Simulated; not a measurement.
# SiC: single-point calculation

The run: single-point calculation of SiC (slab, 12 atoms in the cell). Method and program: DFT PBE, scalar-relativistic, plane waves, PAW.

The structure derives from an entry of the Crystallography Open Database. It belongs to a series of runs on one base structure; here: extra bands: 0.

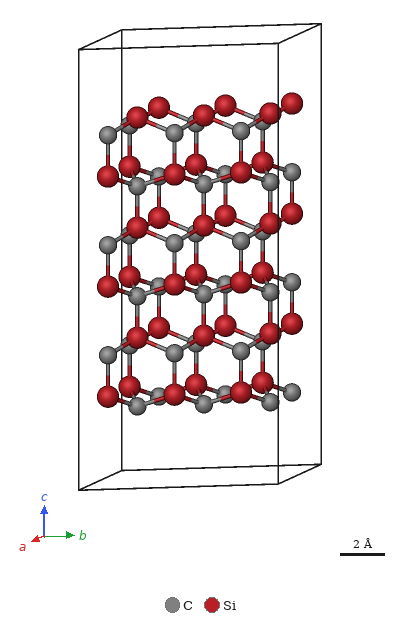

**Figure 1.** The structure as given in the input (ball-and-stick view of the 2 × 3 repeat of the cell, with the vacuum cut short, seen slightly off an axis). An atom can appear more than once, as a periodic image. Near neighbours in the periodic cell (some may lie outside the picture): C has 3 Si at 1.89 Å; Si has 4 C at 1.89 to 1.91 Å; C has 4 Si at 1.89 to 1.91 Å; Si has 3 C at 1.89 Å.

## The input
```yaml
crystal:
  lattice:
    - [3.0917664104, 0.0, 0.0]
    - [-1.5458832052, 2.6775482539, 0.0]
    - [0.0, 0.0, 28.3148762731]
  atoms:
    - { symbol: C, position: [0.3333333333, 0.6666666667, 0.264878431] }
    - { symbol: Si, position: [0.6666666667, 0.3333333333, 0.2871219802] }
    - { symbol: C, position: [0.6666666667, 0.3333333333, 0.3544783487] }
    - { symbol: Si, position: [0.3333333333, 0.6666666667, 0.376721898] }
    - { symbol: C, position: [0.3333333333, 0.6666666667, 0.4440782665] }
    - { symbol: Si, position: [0.6666666667, 0.3333333333, 0.4663218158] }
    - { symbol: C, position: [0.6666666667, 0.3333333333, 0.5336781842] }
    - { symbol: Si, position: [0.3333333333, 0.6666666667, 0.5559217335] }
    - { symbol: C, position: [0.3333333333, 0.6666666667, 0.623278102] }
    - { symbol: Si, position: [0.6666666667, 0.3333333333, 0.6455216513] }
    - { symbol: C, position: [0.6666666667, 0.3333333333, 0.7128780198] }
    - { symbol: Si, position: [0.3333333333, 0.6666666667, 0.735121569] }
basis:
  ecutwfc: 420
kpoints:
  mp_grid: { grid: [9, 9, 1] }
hamiltonian:
  xc: pbe
scf:
  occupations: { method: gaussian, width: 0.05 }
  n_extra_bands: 0
output:
  forces: true
  stress: true
  eigenvalues: true
efield:
  axis: 3
  dipole_correction: true
  ramp_width: 0.04
```

Hardware: 1 thread of Intel Xeon (Sapphire Rapids), 32 GiB of memory available, shared host.

Launch command:
```bash
dft run input.yaml --threads 1 --pin off --max-ram 2560MiB --backend cpu --events-out ev --progress --plain --runs-dir out
```

## The program's output
```
Error: inconsistent input (scf.n_extra_bands, scf.occupations.method): n_bands = 24 leaves no empty band above the 24 bands per channel that the deck's 48 electrons occupy, and the occupations search for the Fermi level (a smearing at a finite width, or tetrahedra): a level found among occupied bands alone can fill a metal as an insulator; raise scf.n_extra_bands until at least 25 bands are solved (omitted, it auto-derives to 36) (see scf.n_extra_bands in the input reference)
```

## Outcome

| quantity | value |
| --- | --- |
| outcome | refused by the program |

## What went wrong

The program refused the input: “inconsistent input (scf.n_extra_bands, scf.occupations.method): n_bands = 24 leaves no empty band above the 24 bands per channel that the deck's 48 electrons occupy, and the occupations search for the Fermi level (a smearing at a finite width, or tetrahedra): a level found among occupied bands alone can fill a metal as an insulator …”

The PBE single point behind this (12 atoms in its input) lasted 0.05 s of wall time on one thread of Intel Xeon Platinum 8488C (Sapphire Rapids). The machine was shared with other jobs. The program was a development build.
